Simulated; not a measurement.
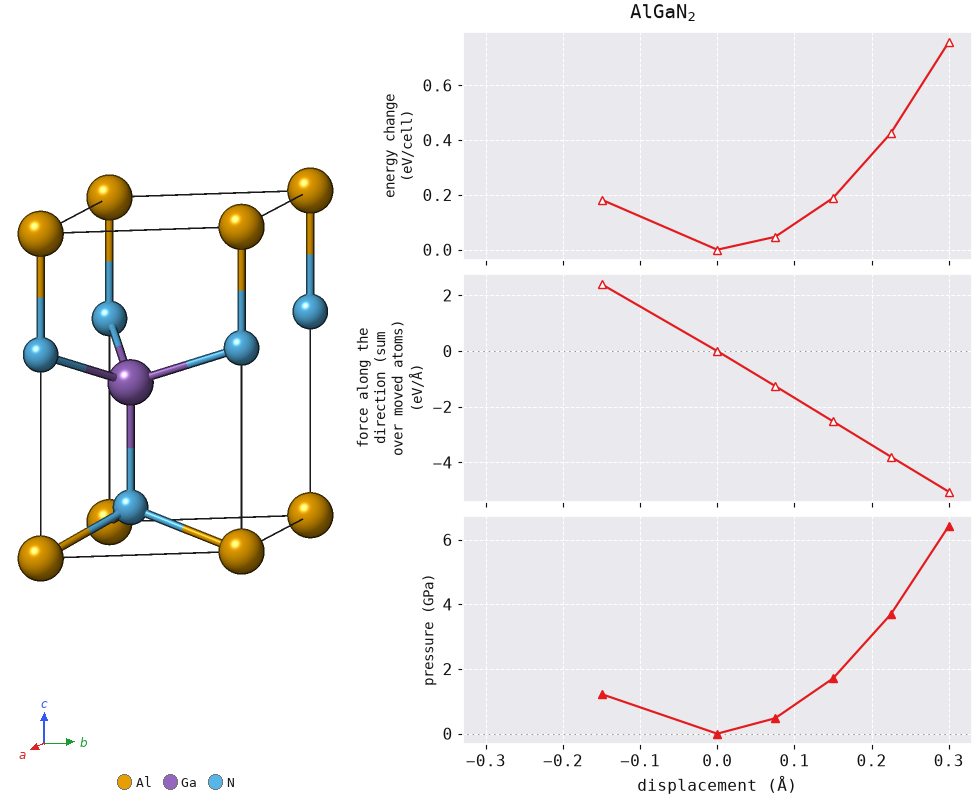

The plot gives the computed energy change, force along the direction (sum over moved atoms) and pressure against displacement for AlGaN₂, space group P3m1 (No. 156). The cell is drawn beside the plot.

Structure:
```xyz
4
Lattice="3.1194 0.0000 0.0000 -1.5597 2.7015 0.0000 0.0000 0.0000 5.0521" Properties=species:S:1:pos:R:3 pbc="T T T"
Al    0.0000    0.0000    5.0496
Ga    1.5597    0.9005    2.5119
N     1.5597    0.9005    0.5701
N     0.0000    0.0000    3.1668
```

Calculation: all atoms of one element of a crystal moved along a line, all else fixed, by plane-wave density functional theory with PAW datasets, free energies less that of the undisturbed cell, pressure positive in compression; scalar-relativistic. Level: LDA, no spin polarisation.

- wave cutoff: 420 eV
- k mesh: 12×12×6
- occupations: Gaussian
- smearing width: 0.05 eV
- k shift: (0, 0, 0) (mesh steps)
- start: relaxed
- moved element: Ga
- direction: (0.5774, 0.5774, 0.5774) (Cartesian unit vector)

The points at displacement −0.300 Å and −0.225 Å are left out of the plot. What values does the calculation give there?

```json
{"displacement (Å)": "-0.300", "energy change (eV/cell)": "0.7060", "force along the direction (sum over moved atoms) (eV/Å)": "4.51", "pressure (GPa)": "5.016"}
{"displacement (Å)": "-0.225", "energy change (eV/cell)": "0.4046", "force along the direction (sum over moved atoms) (eV/Å)": "3.51", "pressure (GPa)": "2.833"}
```

Timing: 8 of the runs behind this (LDA single point; inputs of 4 atoms) needed 6.2 s to 2.3 min of wall time each (median 69 s), on 1 to 2 threads of AMD EPYC (Zen 3) or Intel Xeon at 2.5 GHz (Skylake/Cascade Lake). Launch command of the longest: `dft run input.yaml --threads 1 --pin off --max-ram 2560MiB --backend cpu --events-out ev --progress --plain --runs-dir out`. The hosts were shared, and the program was a development build.
